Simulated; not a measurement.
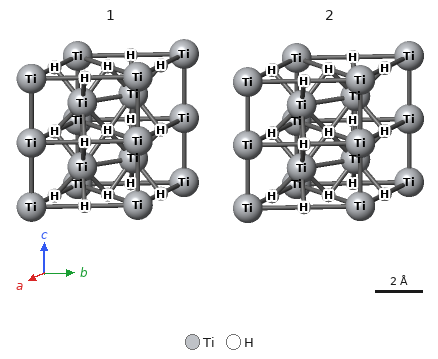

Two geometries of solid TiH (set up in P6/mmm) (coarse preliminary run), drawn at one scale. One is the start of a relaxation, the other its converged end. A ball-and-stick model of the cell of the calculation, repeated 1 × 1 × 2 with one cell outlined, seen from a free direction.

All numbers below come from an electronic-structure code, DFT r2SCAN, scalar-relativistic, plane waves, PAW. Settings: plane-wave cutoff 500 eV; k-point mesh 6 × 6 × 6; occupations gaussian; smearing width 0.1 eV; no spin polarisation; cell and atoms relaxed; force threshold 0.0325 eV/Å; at most 70 steps.

Q: Which one is relaxed?

A: Structure 2 is the relaxed one. Case: 3 H put on empty site 1 of 1 host cells, relaxed. No atom moves by more than 0.005 Å relative to the cell. The drawn cell changes as follows: a = b 4.568 → 4.828 Å (+5.7 %), c 2.824 → 2.780 Å (−1.6 %); the volume changes by +10.0 %. Near-neighbour distances that change, for instance: Ti–Ti 2.637 → 2.788 Å, H–Ti 2.284 → 2.414 Å, Ti–Ti 2.991 → 3.115 Å, Ti–Ti 2.824 → 2.780 Å. Among the angles between lasting bonds that change: Ti–H–Ti 86.1° → 90.2°, Ti–H–Ti 93.9° → 89.8°. The space group stays P6/mmm (No. 191). The energy falls by 53.6 meV per atom in 3 accepted moves (4 points after the start). All forces vanish by symmetry, so only the cell relaxes. The pressure goes from 15.14 to 0.03 GPa. At 1 point the geometry stayed and the basis and grid were re-selected for the new cell (energy shift of 0.8 meV per atom at most each time). The run took 15 s on 2 threads of Arm Neoverse V2, on a shared host, peak memory 0.49 GiB.

Limits of the set-up: the k-point mesh may be coarse for a cell with partly filled bands.
